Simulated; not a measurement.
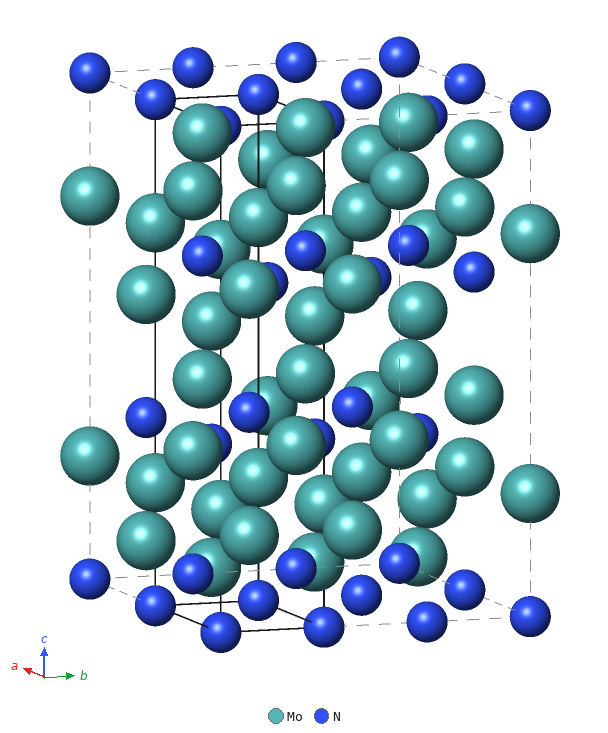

A spheres-only picture of a crystal structure, seen from a general direction. The picture spans 2×3×1 cells, one conventional unit cell being drawn with solid lines.

What is this?

Chemical formula Mo₂N. The lattice is rhombohedral (trigonal R) and the space group R-3m (No. 166). Atoms per cell: 9 (6 Mo, 3 N).

Provenance: a structure listed in the Materials Project. The atoms were relaxed in a fixed cell with the program, DFT LDA, scalar-relativistic, plane waves, PAW.

The LDA elastic-constant run behind this (3 atoms in its input) took 24 min of wall time on one thread of Arm Neoverse V2, with a peak memory of 1.3 GiB. The host was shared, so the time is rough. The program was a development build.
